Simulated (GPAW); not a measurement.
System: cubic perovskite-type SrFeO₃, space group Pm-3m, 5 atoms in the cell.

```
Sr Fe O
1.0
     3.82881    0.00000    0.00000
     0.00000    3.82881    0.00000
     0.00000    0.00000    3.82881
Sr Fe O
1 1 3
Direct
  0.00000 0.00000 0.00000
  0.50000 0.50000 0.50000
  0.50000 0.50000 0.00000
  0.50000 0.00000 0.50000
  0.00000 0.50000 0.50000
```

Computed with GPAW 26.7.0: PBEsol, Fe d U = 1 eV, PAW data sets generated in the run's folder for this functional, collinear spin, ferromagnetic start, no spin-orbit coupling, 6×6×6 k mesh, 800 eV cutoff, Fermi-Dirac smearing of 0.05 eV.

What will the band structure look like? The path is Γ–X–M–Γ–R–X|M–R.

A metal: 2 spin-up and 3 spin-down bands cross the Fermi level along this path. Bands cross the Fermi level on every line of the path. At M the nearest levels lie 0.42 eV below and 1.27 eV above the Fermi level.

The run ends ferromagnetic, with 3.83 μB a cell. A cell with one magnetic atom can't hold antiferromagnetic order, which such compounds often take. The k mesh is thin for a metal, so its Fermi level is uncertain. The cell is a database's computed one. Bands are joined in order of energy, so crossings between the computed points show as kinks or gaps.

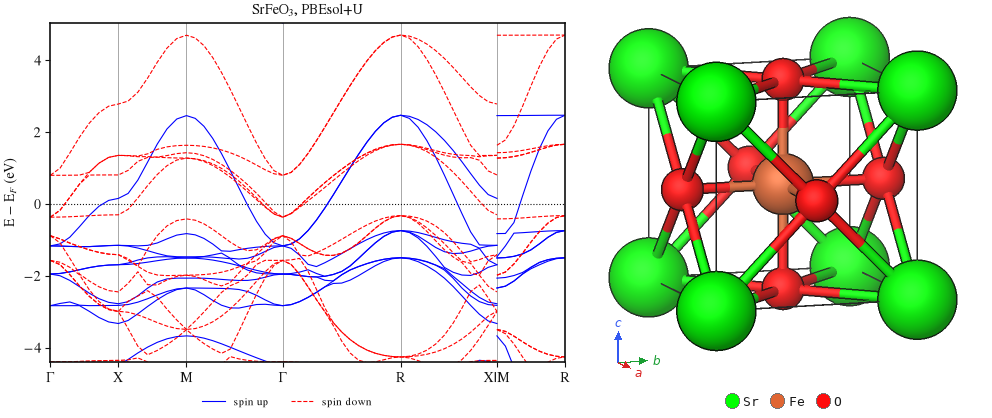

Band structure, beside the structure. Energies are counted from the Fermi level.

Cost: the PBEsol+U band structure behind this (5 atoms in its input) took 93 s of wall time on one thread of AMD EPYC 9R45 (Zen 5). The host was shared with other jobs, which can slow a run.
